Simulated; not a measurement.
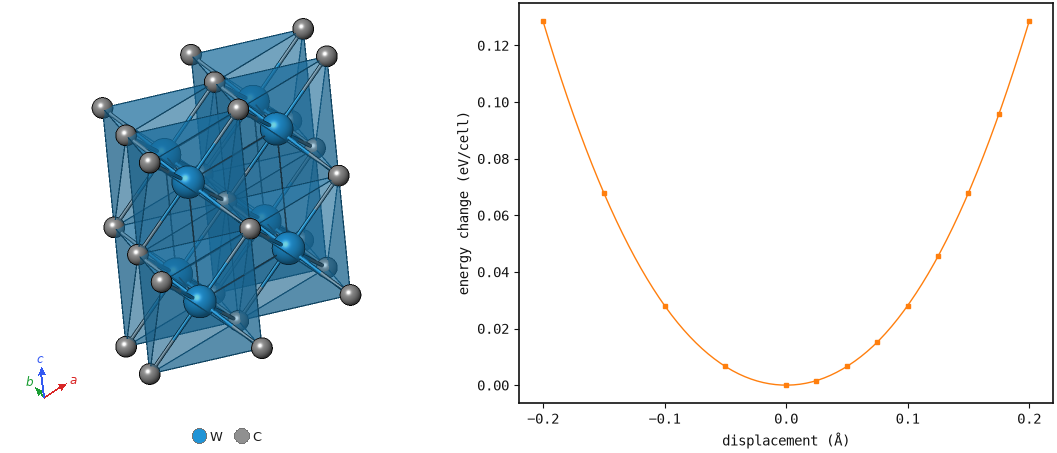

Plotted: energy change against displacement for WC, space group Fm-3m (No. 225). The cell is drawn beside the plot.

Starting cell:
```yaml
crystal:
  lattice:
    - [0.00000, 2.19268, 2.19268]
    - [2.19268, 0.00000, 2.19268]
    - [2.19268, 2.19268, 0.00000]
  atoms:
    - { symbol: W, position: [0.00000, 0.00000, 0.00000] }
    - { symbol: C, position: [0.50000, 0.50000, 0.50000] }
```

Computed with an electronic-structure code: all atoms of one element of a crystal moved along a line, all else fixed, by plane-wave density functional theory with PAW datasets, free energies less that of the undisturbed cell, pressure positive in compression; scalar-relativistic. Level: r2SCAN, no spin polarisation.

wave cutoff 500 eV; k mesh 18×18×18; occupations Gaussian; smearing width 0.15 eV; k shift (0, 0, 0) (mesh steps); start as given; moved element W; direction (0, −0.7071, −0.7071) (Cartesian unit vector).

The points at displacement −0.15, −0.05, 0.1 and 0.2 follow from computed ones by symmetry.

From this curve and the settings, what does the calculation give for the force along the direction (sum over moved atoms) and pressure at the same points?

The force along the direction (sum over moved atoms) falls from 1.42 eV/Å at displacement −0.200 Å to −1.42 eV/Å at 0.200 Å, and changes sign near 0.000 Å. The pressure goes from 1.064 GPa at displacement −0.200 Å to 1.064 GPa at 0.200 Å, not monotonically, with a low of −5.246 GPa at 0.000 Å, and changes sign near −0.181 Å and 0.182 Å.

```tsv
displacement (Å)	force along the direction (sum over moved atoms) (eV/Å)	pressure (GPa)
-0.200	1.42	1.064
-0.150	1.00	-1.719
-0.100	0.60	-3.688
-0.050	0.27	-4.855
0.000	0.00	-5.246
0.025	-0.13	-5.148
0.050	-0.27	-4.855
0.075	-0.43	-4.371
0.100	-0.60	-3.688
0.125	-0.80	-2.805
0.150	-1.00	-1.719
0.175	-1.21	-0.428
0.200	-1.42	1.064
```

Keep in mind: reference crystal is not relaxed.

Cost: 9 of the runs behind this (r2SCAN single point; inputs of 2 atoms) took 12 to 97 s of wall time each (median 59 s), on one thread of Intel Xeon at 2.7 GHz. Launch command: `dft run input.yaml --threads 1 --pin off --max-ram 2560MiB --backend cpu --events-out ev --progress --plain --runs-dir out`. The hosts were shared, and the program was a development build.
